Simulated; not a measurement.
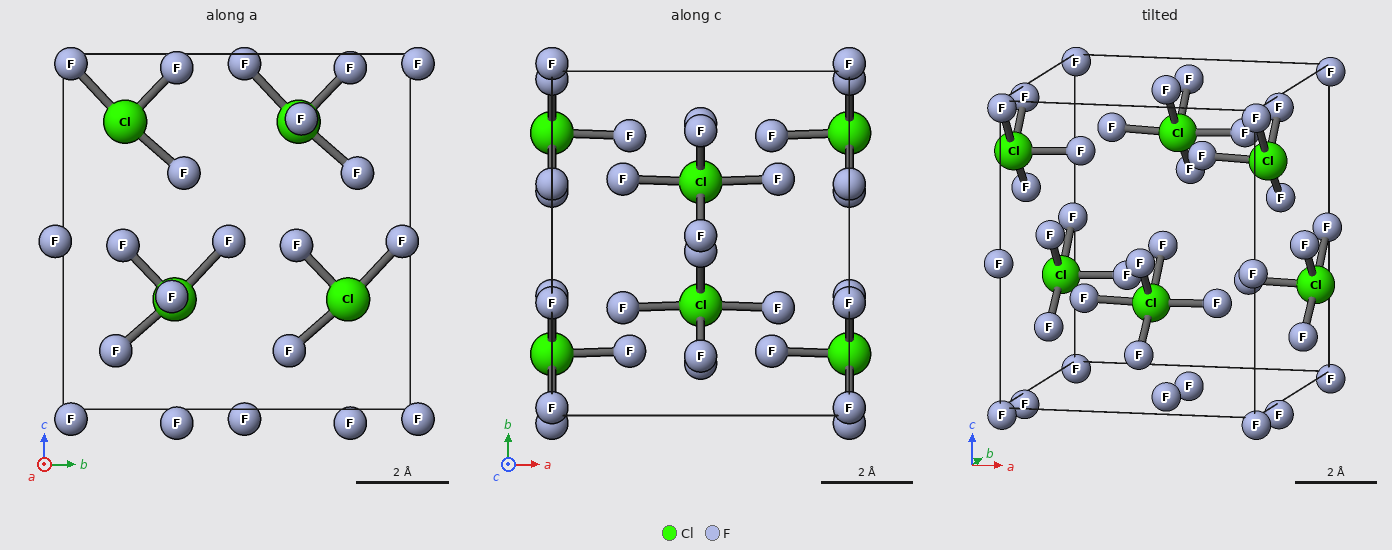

View along the a axis, along the c axis and slightly off an axis, drawn as a ball-and-stick model. The edges of the conventional unit cell are marked.

Size of the cell: a = 6.54 Å, b = 7.57 Å, c = 7.75 Å, α = 90.00°, β = 90.00°, γ = 90.00°.

Q: What is the chemical formula?

A: ClF₅. The cell holds 4 Cl, 20 F, counting shared atoms by their share.

Q: To which lattice type does it belong?

A: Base-centred orthorhombic.

Q: Give the coordination environment of Cl.

A: Each Cl has five F in a distorted square pyramidal arrangement at about 1.6 to 1.7 Å.

Q: What lies around F?

A: One Cl at about 1.6 to 1.7 Å.

Q: How far does the bonding extend?

A: The bonds build separate ClF5 groups.

It goes back to a structure based on an entry of the Materials Project. Earlier steps of the study may have refined or changed the cell and positions. It was set up as input for a calculation with the program.

Timing: the PBEsol cell relaxation behind this (12 atoms in its input) lasted 4.6 min of wall time on 2 threads of Intel Xeon Platinum 8581C (Emerald Rapids), with a peak memory of 0.61 GiB. The host was shared with other jobs. The program was a development build.
